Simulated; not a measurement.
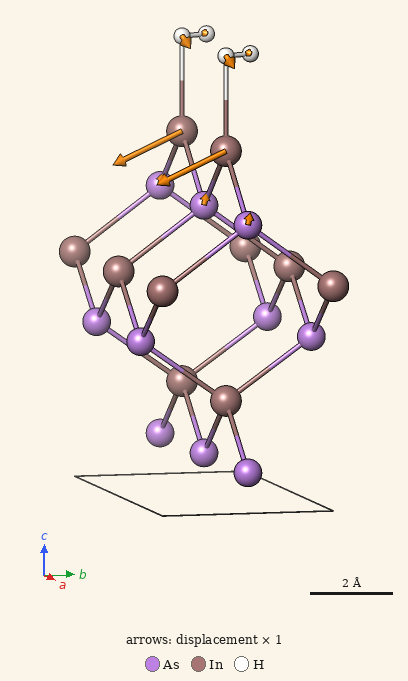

This is a constrained relaxation of a slab of composition In$_{3}$As$_{3}$H$_{2}$ (cut from the F-43m phase). The starting structure is drawn; orange arrows show the displacements, at their true length.

The picture is a ball-and-stick view of the 2 × 1 repeat of the cell, outlined in the plane, without the vacuum, seen slightly off an axis.

Case: H2 put at a top In site. The slab is the (1 0 0) face of InAs with H2 on it. 3 atoms are held fixed.

Level of theory: DFT PBEsol, scalar-relativistic, plane waves, PAW.

The input:
```yaml
crystal:
  lattice:
    - [4.304488435, 0.0, 0.0]
    - [0.0, 4.304488435, 0.0]
    - [0.0, 0.0, 26.6093324049]
  atoms:
    - { symbol: As, position: [0.0, 0.5, 0.3194368002] }
    - { symbol: In, position: [0.5, 0.5, 0.3766297601] }
    - { symbol: As, position: [0.5, 0.0, 0.43382272] }
    - { symbol: In, position: [0.0, 0.0, 0.489438032] }
    - { symbol: As, position: [0.0, 0.5, 0.5482065606] }
    - { symbol: In, position: [0.5, 0.5, 0.6074784764] }
    - { symbol: H, position: [0.5, 0.5, 0.6954175484] }
    - { symbol: H, position: [0.4316435502, 0.660268009, 0.6954175484] }
basis:
  ecutwfc: 420
kpoints:
  mp_grid: { grid: [7, 7, 1] }
hamiltonian:
  xc: pbesol
scf:
  occupations: { method: gaussian, width: 0.1 }
output:
  forces: true
  eigenvalues: true
  write_density: true
  write_potential: true
  elf: true
  volumetric_format: npy
relax:
  adjacent_minimum: "off"
  f_tol: 0.03
  max_steps: 70
  constraints: [{ sites: [0, 1, 2] }]
efield:
  axis: 3
  dipole_correction: true
  ramp_width: 0.04
```

Command:
```bash
dft run input.yaml --threads 4 --pin off --max-ram 10240MiB --backend cpu --events-out ev --progress --plain --runs-dir out
```

Which element moves most?

Answer. Indium: up to 1.93 Å, against 0.44 Å for hydrogen.

What did the optimiser do to the structure, and how much energy did it gain?

Answer. After 17 accepted moves (21 points after the start) the energy has fallen by 0.768 eV per cell of the calculation. The largest force component left free by the constraints goes from 1.2 to 0.03 eV/Å. The line search rejected the trial steps at points 11, 14, 20 of the run, counted from 0. 1 step only repeated the SCF at the same geometry. The forces were under the threshold at step 12 (counted from 0), but the run went on from there. The largest move is that of In6, 1.93 Å at 66° to the normal (−c side). Largest moves by element: In 1.93 Å, H 0.44 Å, As 0.32 Å. The lattice vectors keep their values. Among the contacts that change: As5–In6 5.064 → 3.316 Å, In6–H7 2.340 → 3.431 Å, In4–As5 2.660 → 2.874 Å, As5–In6 (another image) 2.668 → 2.862 Å. Among the angles between lasting bonds that change: In4–As5–In6 110.3° → 67.9°, In4–As5–In6 110.3° → 126.1°, As5–In4–As5 108.0° → 98.1°. Cost: 8.1 min on 4 threads of Arm Neoverse V1, on a shared host, peak memory 1.2 GiB.

Limits of the set-up: the periodic images lie only 4.3 Å apart, so the values are limited by the cell's size.
